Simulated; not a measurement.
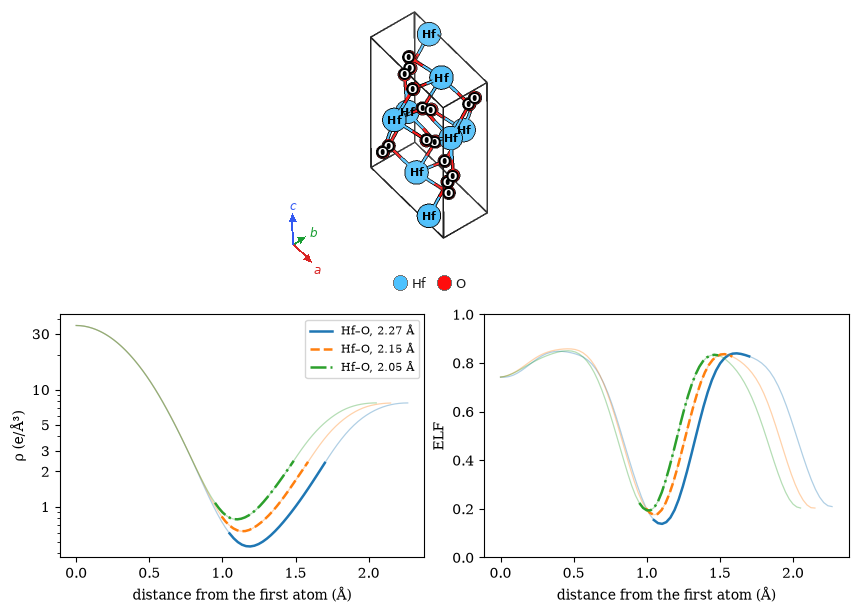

Figure 1: HfO₂. Valence electron density and ELF along straight lines between neighbouring atoms. Thin, pale parts lie inside the atomic spheres. The structure is drawn too.

Space group P2₁/c; a cell that goes back to a database of computed crystals (as listed there, or changed since), not necessarily the ambient phase.

Method: DFT PBE, scalar-relativistic, plane waves, PAW.

In a PAW calculation such maps are meaningful between the atoms, not at the nuclei.

What can be read from the curves?

Answer. Hf–O (2.27 Å): ρ at the midpoint is about 0.47 e/Å³; the ELF peaks at about 0.85 in the valence shell of O, 0.7 Å from its nucleus, and drops to about 0.15 between the two atoms: no localised pair shows between them.
Hf–O (2.15 Å): the density is about 0.65 e/Å³ at the midpoint; the ELF peaks at about 0.85 in the valence shell of O, 0.6 Å from its nucleus, and drops to about 0.20 between the two atoms: no shared electron pair shows on this line.
Hf–O (2.05 Å): ρ at the midpoint is about 0.84 e/Å³; the ELF peaks at about 0.85 in the valence shell of O, 0.6 Å from its nucleus, and drops to about 0.20 between the two atoms; no localised pair shows between them.

Timing: the PBE single point behind this (24 atoms in its input) took 4.8 s (wall time) on 8 threads of Arm Neoverse N1, with a peak memory of 0.95 GiB. Command: `dft run input.yaml --threads 8 --pin off --max-ram 16384MiB --backend cpu --events-out ev --progress --plain --runs-dir out`. The host was shared, so the time is rough. The program was a development build.
